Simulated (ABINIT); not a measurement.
## Geometry relaxation of YS (part 2 of 2)

The same run, continued: YS (2 atoms in the cell); Kohn-Sham DFT of a periodic cell, LDA, PseudoDojo NC SR LDA v0.4.1 standard, no spin polarisation (ABINIT 10.8.3); cutoff 979.61 eV, 6×6×6 k-mesh, fermi-dirac of 0.05 eV. The structure derives from an entry of the Crystallography Open Database.

Geometry of the input (Å; fractional positions):
```
0.0000  2.7437  2.7437
2.7437  0.0000  2.7437
2.7437  2.7437  0.0000
Y  0.5000  0.5000  0.5000
S  0.0000  0.0000  0.0000
```

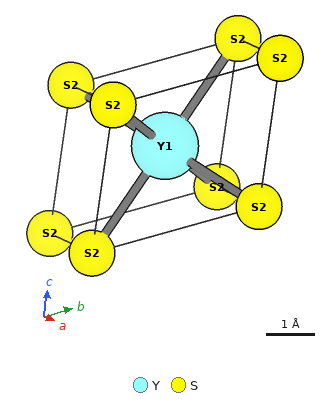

*The geometry at step 2 of the log (ball-and-stick view of the cell of the calculation, seen slightly off an axis; atoms are numbered from 1 in the order of the input).*

**Log, continued**
```
--- !ResultsGS
iteration_state: {dtset: 1, itime: 3, icycle: 1, }
comment   : Summary of ground state results
lattice_vectors:
- [  0.0000000,   5.1154738,   5.1154738, ]
- [  5.1154738,   0.0000000,   5.1154738, ]
- [  5.1154738,   5.1154738,   0.0000000, ]
lattice_lengths: [   7.23437,    7.23437,    7.23437, ]
lattice_angles: [ 60.000,  60.000,  60.000, ] # degrees, (23, 13, 12)
lattice_volume:   2.6772417E+02
convergence: {deltae:  8.029E-13, res2:  2.671E-14, residm:  4.399E-06, diffor: null, }
etotal    :  -5.20801490E+01
entropy   :   0.00000000E+00
fermie    :   3.74850100E-01
cartesian_stress_tensor: # hartree/bohr^3
- [ -5.53117292E-06,   0.00000000E+00,   0.00000000E+00, ]
- [  0.00000000E+00,  -5.53117292E-06,   0.00000000E+00, ]
- [  0.00000000E+00,   0.00000000E+00,  -5.53117292E-06, ]
pressure_GPa:   1.6273E-01
xred      :
- [  5.0000E-01,   5.0000E-01,   5.0000E-01,  Y]
- [  0.0000E+00,   0.0000E+00,   0.0000E+00,  S]
cartesian_forces: # hartree/bohr
- [ -0.00000000E+00,  -0.00000000E+00,  -0.00000000E+00, ]
- [ -0.00000000E+00,  -0.00000000E+00,  -0.00000000E+00, ]
force_length_stats: {min:   0.00000000E+00, max:   0.00000000E+00, mean:   0.00000000E+00, }
...

 Integrated electronic density in atomic spheres:
 ------------------------------------------------
 Atom  Sphere_radius  Integrated_density
    1        2.00000          7.55136277
    2        2.00000          4.00313439

---OUTPUT-----------------------------------------------------------------------

 Cartesian coordinates (xcart) [bohr]
  5.11547376685795E+00  5.11547376685795E+00  5.11547376685795E+00
  0.00000000000000E+00  0.00000000000000E+00  0.00000000000000E+00
 Reduced coordinates (xred)
  5.00000000000000E-01  5.00000000000000E-01  5.00000000000000E-01
  0.00000000000000E+00  0.00000000000000E+00  0.00000000000000E+00
 Cartesian forces (fcart) [Ha/bohr]; max,rms= 0.00000E+00 0.00000E+00 (free atoms)
 -0.00000000000000E+00 -0.00000000000000E+00 -0.00000000000000E+00
 -0.00000000000000E+00 -0.00000000000000E+00 -0.00000000000000E+00
 Gradient of E wrt nuclear positions in reduced coordinates (gred)
  0.00000000000000E+00  0.00000000000000E+00  0.00000000000000E+00
  0.00000000000000E+00  0.00000000000000E+00  0.00000000000000E+00
 Scale of Primitive Cell (acell) [bohr]
  7.23437237905430E+00  7.23437237905429E+00  7.23437237905429E+00
 Real space primitive translations (rprimd) [bohr]
  0.00000000000000E+00  5.11547376685795E+00  5.11547376685795E+00
  5.11547376685795E+00  0.00000000000000E+00  5.11547376685795E+00
  5.11547376685795E+00  5.11547376685795E+00  0.00000000000000E+00
 Unitary Cell Volume (ucvol) [Bohr^3]=  2.67724170252150E+02
 Angles (23,13,12)= [degrees]
  6.00000000000000E+01  6.00000000000000E+01  6.00000000000000E+01
 Lengths [Bohr]
  7.23437237905430E+00  7.23437237905429E+00  7.23437237905429E+00
 Stress tensor in cartesian coordinates (strten) [Ha/bohr^3]
 -5.53117292088814E-06  0.00000000000000E+00  0.00000000000000E+00
  0.00000000000000E+00 -5.53117292089161E-06  0.00000000000000E+00
  0.00000000000000E+00  0.00000000000000E+00 -5.53117292089161E-06
 Total energy (etotal) [Ha]= -5.20801489620543E+01

 Difference of energy with previous step (new-old):
           Absolute (Ha)=-3.52973E-04
           Relative     =-6.77752E-06

--- Iteration: ( 4/50) Internal Cycle: (1/1)
--------------------------------------------------------------------------------

---SELF-CONSISTENT-FIELD CONVERGENCE--------------------------------------------

--- !BeginCycle
iteration_state: {dtset: 1, itime: 4, icycle: 1, }
solver: {iscf: 7, nstep: 80, nline: 4, wfoptalg: 0, }
tolerances: {tolvrs: 1.00E-12, }
...

     iter   Etot(hartree)      deltaE(h)  residm     vres2
 ETOT  1  -52.080145031793    -5.208E+01 1.131E-06 7.057E-02
 ETOT  2  -52.080149624864    -4.593E-06 3.735E-07 4.166E-03
 ETOT  3  -52.080149998418    -3.736E-07 2.167E-07 5.227E-04
 ETOT  4  -52.080150042292    -4.387E-08 1.607E-07 6.984E-06
 ETOT  5  -52.080150042814    -5.216E-10 1.031E-07 7.039E-08
 ETOT  6  -52.080150042814    -8.527E-14 9.623E-08 5.107E-10
 ETOT  7  -52.080150042815    -1.087E-12 5.986E-08 2.884E-12
 ETOT  8  -52.080150042815    -4.050E-13 5.232E-08 1.963E-14

 At SCF step    8       vres2   =  1.96E-14 < tolvrs=  1.00E-12 =>converged.

 Cartesian components of stress tensor (hartree/bohr^3)
  sigma(1 1)=  2.06771839E-07  sigma(3 2)=  0.00000000E+00
  sigma(2 2)=  2.06771839E-07  sigma(3 1)=  0.00000000E+00
  sigma(3 3)=  2.06771839E-07  sigma(2 1)=  0.00000000E+00

--- !ResultsGS
iteration_state: {dtset: 1, itime: 4, icycle: 1, }
comment   : Summary of ground state results
lattice_vectors:
- [  0.0000000,   5.1180623,   5.1180623, ]
- [  5.1180623,   0.0000000,   5.1180623, ]
- [  5.1180623,   5.1180623,   0.0000000, ]
lattice_lengths: [   7.23803,    7.23803,    7.23803, ]
lattice_angles: [ 60.000,  60.000,  60.000, ] # degrees, (23, 13, 12)
lattice_volume:   2.6813080E+02
convergence: {deltae: -4.050E-13, res2:  1.963E-14, residm:  5.232E-08, diffor: null, }
etotal    :  -5.20801500E+01
entropy   :   0.00000000E+00
fermie    :   3.74238579E-01
cartesian_stress_tensor: # hartree/bohr^3
- [  2.06771839E-07,   0.00000000E+00,   0.00000000E+00, ]
- [  0.00000000E+00,   2.06771839E-07,   0.00000000E+00, ]
- [  0.00000000E+00,   0.00000000E+00,   2.06771839E-07, ]
pressure_GPa:  -6.0834E-03
xred      :
- [  5.0000E-01,   5.0000E-01,   5.0000E-01,  Y]
- [  0.0000E+00,   0.0000E+00,   0.0000E+00,  S]
cartesian_forces: # hartree/bohr
- [ -0.00000000E+00,  -0.00000000E+00,  -0.00000000E+00, ]
- [ -0.00000000E+00,  -0.00000000E+00,  -0.00000000E+00, ]
force_length_stats: {min:   0.00000000E+00, max:   0.00000000E+00, mean:   0.00000000E+00, }
...

 Integrated electronic density in atomic spheres:
 ------------------------------------------------
 Atom  Sphere_radius  Integrated_density
    1        2.00000          7.55387744
    2        2.00000          4.00568108

---OUTPUT-----------------------------------------------------------------------

 Cartesian coordinates (xcart) [bohr]
  5.11806230323478E+00  5.11806230323478E+00  5.11806230323478E+00
  0.00000000000000E+00  0.00000000000000E+00  0.00000000000000E+00
 Reduced coordinates (xred)
  5.00000000000000E-01  5.00000000000000E-01  5.00000000000000E-01
  0.00000000000000E+00  0.00000000000000E+00  0.00000000000000E+00
 Cartesian forces (fcart) [Ha/bohr]; max,rms= 0.00000E+00 0.00000E+00 (free atoms)
 -0.00000000000000E+00 -0.00000000000000E+00 -0.00000000000000E+00
 -0.00000000000000E+00 -0.00000000000000E+00 -0.00000000000000E+00
 Gradient of E wrt nuclear positions in reduced coordinates (gred)
  0.00000000000000E+00  0.00000000000000E+00  0.00000000000000E+00
  0.00000000000000E+00  0.00000000000000E+00  0.00000000000000E+00
 Scale of Primitive Cell (acell) [bohr]
  7.23803312230511E+00  7.23803312230511E+00  7.23803312230511E+00
 Real space primitive translations (rprimd) [bohr]
  0.00000000000000E+00  5.11806230323478E+00  5.11806230323478E+00
  5.11806230323478E+00  0.00000000000000E+00  5.11806230323478E+00
  5.11806230323478E+00  5.11806230323478E+00  0.00000000000000E+00
 Unitary Cell Volume (ucvol) [Bohr^3]=  2.68130797980381E+02
 Angles (23,13,12)= [degrees]
  6.00000000000000E+01  6.00000000000000E+01  6.00000000000000E+01
 Lengths [Bohr]
  7.23803312230511E+00  7.23803312230511E+00  7.23803312230511E+00
 Stress tensor in cartesian coordinates (strten) [Ha/bohr^3]
  2.06771838813340E-07  0.00000000000000E+00  0.00000000000000E+00
  0.00000000000000E+00  2.06771838812472E-07  0.00000000000000E+00
  0.00000000000000E+00  0.00000000000000E+00  2.06771838815074E-07
 Total energy (etotal) [Ha]= -5.20801500428153E+01

 Difference of energy with previous step (new-old):
           Absolute (Ha)=-1.08076E-06
           Relative     =-2.07519E-08

--- Iteration: ( 5/50) Internal Cycle: (1/1)
--------------------------------------------------------------------------------

---SELF-CONSISTENT-FIELD CONVERGENCE--------------------------------------------

--- !BeginCycle
iteration_state: {dtset: 1, itime: 5, icycle: 1, }
solver: {iscf: 7, nstep: 80, nline: 4, wfoptalg: 0, }
tolerances: {tolvrs: 1.00E-12, }
...

     iter   Etot(hartree)      deltaE(h)  residm     vres2
 ETOT  1  -52.080150037815    -5.208E+01 2.975E-08 9.190E-05
 ETOT  2  -52.080150043798    -5.984E-09 1.743E-08 5.452E-06
 ETOT  3  -52.080150044289    -4.905E-10 2.323E-08 6.799E-07
 ETOT  4  -52.080150044344    -5.466E-11 1.816E-08 9.082E-09
 ETOT  5  -52.080150044344    -7.176E-13 1.725E-08 9.076E-11
 ETOT  6  -52.080150044348    -3.439E-12 1.321E-08 6.793E-13

 At SCF step    6       vres2   =  6.79E-13 < tolvrs=  1.00E-12 =>converged.

 Cartesian components of stress tensor (hartree/bohr^3)
  sigma(1 1)=  1.97340832E-10  sigma(3 2)=  0.00000000E+00
  sigma(2 2)=  1.97340834E-10  sigma(3 1)=  0.00000000E+00
  sigma(3 3)=  1.97340836E-10  sigma(2 1)=  0.00000000E+00

--- !ResultsGS
iteration_state: {dtset: 1, itime: 5, icycle: 1, }
comment   : Summary of ground state results
lattice_vectors:
- [  0.0000000,   5.1179689,   5.1179689, ]
- [  5.1179689,   0.0000000,   5.1179689, ]
- [  5.1179689,   5.1179689,   0.0000000, ]
lattice_lengths: [   7.23790,    7.23790,    7.23790, ]
lattice_angles: [ 60.000,  60.000,  60.000, ] # degrees, (23, 13, 12)
lattice_volume:   2.6811612E+02
convergence: {deltae: -3.439E-12, res2:  6.793E-13, residm:  1.321E-08, diffor: null, }
etotal    :  -5.20801500E+01
entropy   :   0.00000000E+00
fermie    :   3.74260633E-01
cartesian_stress_tensor: # hartree/bohr^3
- [  1.97340832E-10,   0.00000000E+00,   0.00000000E+00, ]
- [  0.00000000E+00,   1.97340834E-10,   0.00000000E+00, ]
- [  0.00000000E+00,   0.00000000E+00,   1.97340836E-10, ]
pressure_GPa:  -5.8060E-06
xred      :
- [  5.0000E-01,   5.0000E-01,   5.0000E-01,  Y]
- [  0.0000E+00,   0.0000E+00,   0.0000E+00,  S]
cartesian_forces: # hartree/bohr
- [ -0.00000000E+00,  -0.00000000E+00,  -0.00000000E+00, ]
- [ -0.00000000E+00,  -0.00000000E+00,  -0.00000000E+00, ]
force_length_stats: {min:   0.00000000E+00, max:   0.00000000E+00, mean:   0.00000000E+00, }
...

 Integrated electronic density in atomic spheres:
 ------------------------------------------------
 Atom  Sphere_radius  Integrated_density
    1        2.00000          7.55378675
    2        2.00000          4.00558921

---OUTPUT-----------------------------------------------------------------------

 Cartesian coordinates (xcart) [bohr]
  5.11796888650722E+00  5.11796888650722E+00  5.11796888650722E+00
  0.00000000000000E+00  0.00000000000000E+00  0.00000000000000E+00
 Reduced coordinates (xred)
  5.00000000000000E-01  5.00000000000000E-01  5.00000000000000E-01
  0.00000000000000E+00  0.00000000000000E+00  0.00000000000000E+00
 Cartesian forces (fcart) [Ha/bohr]; max,rms= 0.00000E+00 0.00000E+00 (free atoms)
 -0.00000000000000E+00 -0.00000000000000E+00 -0.00000000000000E+00
 -0.00000000000000E+00 -0.00000000000000E+00 -0.00000000000000E+00
 Gradient of E wrt nuclear positions in reduced coordinates (gred)
  0.00000000000000E+00  0.00000000000000E+00  0.00000000000000E+00
  0.00000000000000E+00  0.00000000000000E+00  0.00000000000000E+00
 Scale of Primitive Cell (acell) [bohr]
  7.23790101110204E+00  7.23790101110204E+00  7.23790101110204E+00
 Real space primitive translations (rprimd) [bohr]
  0.00000000000000E+00  5.11796888650722E+00  5.11796888650722E+00
  5.11796888650722E+00  0.00000000000000E+00  5.11796888650722E+00
  5.11796888650722E+00  5.11796888650722E+00  0.00000000000000E+00
 Unitary Cell Volume (ucvol) [Bohr^3]=  2.68116116186935E+02
 Angles (23,13,12)= [degrees]
  6.00000000000000E+01  6.00000000000000E+01  6.00000000000000E+01
 Lengths [Bohr]
  7.23790101110204E+00  7.23790101110204E+00  7.23790101110204E+00
 Stress tensor in cartesian coordinates (strten) [Ha/bohr^3]
  1.97340832043535E-10  0.00000000000000E+00  0.00000000000000E+00
  0.00000000000000E+00  1.97340833778259E-10  0.00000000000000E+00
  0.00000000000000E+00  0.00000000000000E+00  1.97340836380344E-10
 Total energy (etotal) [Ha]= -5.20801500443478E+01

 Difference of energy with previous step (new-old):
           Absolute (Ha)=-1.53250E-09
           Relative     =-2.94258E-11

 At Broyd/MD step   5, gradients are converged :
  max grad (force/stress) = 1.9734E-08 < tolmxf= 2.0000E-05 ha/bohr (free atoms)

================================================================================

 ----iterations are completed or convergence reached----

 Mean square residual over all n,k,spin=   71.083E-12; max=  13.206E-09
 reduced coordinates (array xred) for    2 atoms
       0.500000000000      0.500000000000      0.500000000000
       0.000000000000      0.000000000000      0.000000000000
 rms dE/dt=  0.0000E+00; max dE/dt=  0.0000E+00; dE/dt below (all hartree)
    1       0.000000000000      0.000000000000      0.000000000000
    2       0.000000000000      0.000000000000      0.000000000000

 cartesian coordinates (angstrom) at end:
    1      2.70831249901287     2.70831249901287     2.70831249901287
    2      0.00000000000000     0.00000000000000     0.00000000000000

 cartesian forces (hartree/bohr) at end:
    1     -0.00000000000000    -0.00000000000000    -0.00000000000000
    2     -0.00000000000000    -0.00000000000000    -0.00000000000000
 frms,max,avg= 0.0000000E+00 0.0000000E+00   0.000E+00  0.000E+00  0.000E+00 h/b

 cartesian forces (eV/Angstrom) at end:
    1     -0.00000000000000    -0.00000000000000    -0.00000000000000
    2     -0.00000000000000    -0.00000000000000    -0.00000000000000
 frms,max,avg= 0.0000000E+00 0.0000000E+00   0.000E+00  0.000E+00  0.000E+00 e/A
 length scales=  7.237901011102  7.237901011102  7.237901011102 bohr
              =  3.830132267249  3.830132267249  3.830132267249 angstroms
 Fermi (or HOMO) energy (hartree) =   0.37426   Average Vxc (hartree)=  -0.41015
 Eigenvalues (hartree) for nkpt=  16  k points:
 kpt#   1, nband= 13, wtk=  0.00463, kpt=  0.0000  0.0000  0.0000 (reduced coord)
  -1.21295   -0.47711   -0.47711   -0.47711   -0.18550    0.24850    0.24850    0.24850
   0.36192    0.36192    0.36192    0.39435    0.39435
      occupation numbers for kpt#   1
   2.00000    2.00000    2.00000    2.00000    2.00000    2.00000    2.00000    2.00000
   1.99758    1.99758    1.99758    0.00004    0.00004
 prteigrs : prtvol=0 or 1, do not print more k-points.

--- !EnergyTerms
iteration_state     : {dtset: 1, itime: 5, icycle: 1, }
comment             : Components of total free energy in Hartree
kinetic             :  1.56251237452652E+01
hartree             :  6.41498941743103E+00
xc                  : -1.12283196147310E+01
Ewald energy        : -4.21880293524577E+01
psp_core            :  1.72073285157960E+00
local_psp           : -2.81683682272369E+01
non_local_psp       :  5.74382749062781E+00
internal            : -5.20800436895221E+01
'-kT*entropy'       : -1.06354825702125E-04
total_energy        : -5.20801500443478E+01
total_energy_eV     : -1.41717307860539E+03
band_energy         : -4.21836682760432E+00
...

 Cartesian components of stress tensor (hartree/bohr^3)
  sigma(1 1)=  1.97340832E-10  sigma(3 2)=  0.00000000E+00
  sigma(2 2)=  1.97340834E-10  sigma(3 1)=  0.00000000E+00
  sigma(3 3)=  1.97340836E-10  sigma(2 1)=  0.00000000E+00

-Cartesian components of stress tensor (GPa)         [Pressure= -5.8060E-06 GPa]
- sigma(1 1)=  5.80596773E-06  sigma(3 2)=  0.00000000E+00
- sigma(2 2)=  5.80596778E-06  sigma(3 1)=  0.00000000E+00
- sigma(3 3)=  5.80596786E-06  sigma(2 1)=  0.00000000E+00

== END DATASET(S) ==============================================================
================================================================================

 -outvars: echo values of variables after computation  --------
            acell      7.2379010111E+00  7.2379010111E+00  7.2379010111E+00 Bohr
           etotal     -5.2080150044E+01
            fcart     -0.0000000000E+00 -0.0000000000E+00 -0.0000000000E+00
                      -0.0000000000E+00 -0.0000000000E+00 -0.0000000000E+00
            rprim      0.0000000000E+00  7.0710678119E-01  7.0710678119E-01
                       7.0710678119E-01  0.0000000000E+00  7.0710678119E-01
                       7.0710678119E-01  7.0710678119E-01  0.0000000000E+00
           strten      1.9734083204E-10  1.9734083378E-10  1.9734083638E-10
                       0.0000000000E+00  0.0000000000E+00  0.0000000000E+00
           xangst      2.7083124990E+00  2.7083124990E+00  2.7083124990E+00
                       0.0000000000E+00  0.0000000000E+00  0.0000000000E+00
             xred      5.0000000000E-01  5.0000000000E-01  5.0000000000E-01
                       0.0000000000E+00  0.0000000000E+00  0.0000000000E+00
 Calculation completed.
```

**Trajectory as extended XYZ (Å, eV, eV/Å), 5 frames, from step=0 to step=4**
```
2
Lattice="0.0000 2.7437 2.7437 2.7437 0.0000 2.7437 2.7437 2.7437 0.0000" Properties=species:S:1:pos:R:3:forces:R:3 step=0 energy=-1417.15292
Y     2.7437    2.7437    2.7437    0.0000   0.0000   0.0000
S     0.0000    0.0000    0.0000    0.0000   0.0000   0.0000
2
Lattice="0.0000 2.7326 2.7326 2.7326 0.0000 2.7326 2.7326 2.7326 0.0000" Properties=species:S:1:pos:R:3:forces:R:3 step=1 energy=-1417.16344
Y     2.7326    2.7326    2.7326    0.0000   0.0000   0.0000
S     0.0000    0.0000    0.0000    0.0000   0.0000   0.0000
2
Lattice="0.0000 2.7070 2.7070 2.7070 0.0000 2.7070 2.7070 2.7070 0.0000" Properties=species:S:1:pos:R:3:forces:R:3 step=2 energy=-1417.17305
Y     2.7070    2.7070    2.7070    0.0000   0.0000   0.0000
S     0.0000    0.0000    0.0000    0.0000   0.0000   0.0000
2
Lattice="0.0000 2.7084 2.7084 2.7084 0.0000 2.7084 2.7084 2.7084 0.0000" Properties=species:S:1:pos:R:3:forces:R:3 step=3 energy=-1417.17308
Y     2.7084    2.7084    2.7084    0.0000   0.0000   0.0000
S     0.0000    0.0000    0.0000    0.0000   0.0000   0.0000
2
Lattice="0.0000 2.7083 2.7083 2.7083 0.0000 2.7083 2.7083 2.7083 0.0000" Properties=species:S:1:pos:R:3:forces:R:3 step=4 energy=-1417.17308
Y     2.7083    2.7083    2.7083    0.0000   0.0000   0.0000
S     0.0000    0.0000    0.0000    0.0000   0.0000   0.0000
```

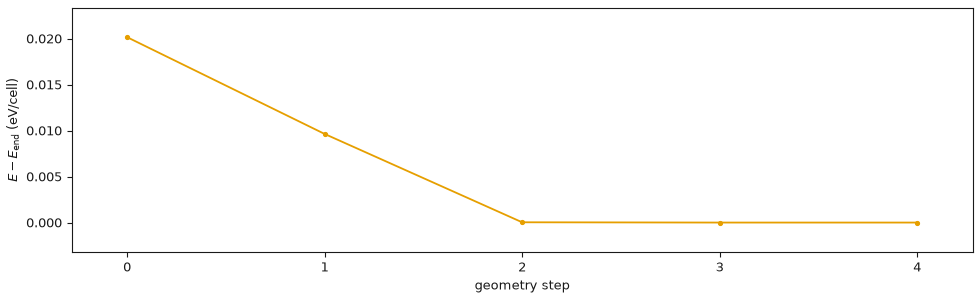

*Progress of the relaxation, step by step (steps are counted from 0).*

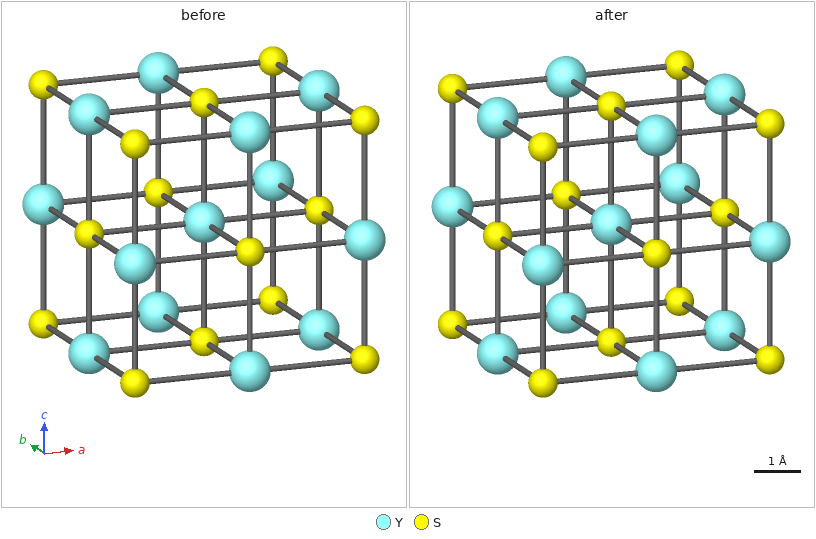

*Before (left) and after (right) the relaxation, at one scale (ball-and-stick view of the cell 4 times as large as that of the calculation, set on its symmetry axes, seen slightly off an axis).*

After 4 geometry steps the energy has fallen by 20.2 meV per cell of the calculation. All forces vanish by symmetry, so only the cell relaxes. The atoms keep their places relative to the cell (all moves are under 0.005 Å). Cell: a = b = c 5.487 → 5.417 Å (−1.3 %). Volume −3.8 %. Distances before and after: Y1–S2 2.744 → 2.708 Å. The space group stays Fm-3m (No. 225). (Atoms are counted from 1 in the order of the input.)

**Results in brief**

| quantity | value |
| --- | --- |
| outcome | converged |
| space group (tolerance 0.01 Å) | Fm-3m (225) |
| electrons treated | 17 |
| free energy | −1417.1731 eV |
| Fermi energy | 10.184 eV |
| gap on the k-point mesh | none (metallic) |
| pressure | 0.00 GPa |
| final volume | 39.73 Å³ |
| largest force (length of the vector) at the end | under 0.001 eV/Å |
| final cell | a = 3.830 Å, b = 3.830 Å, c = 3.830 Å, α = 60.00°, β = 60.00°, γ = 60.00° |
| wall time | 1.8 min |
| peak memory | 0.09 GiB |

The cell holds an odd number of electrons but the run has no spin polarisation.

Hardware used: one thread of Arm Neoverse V1. The host was shared with other jobs.
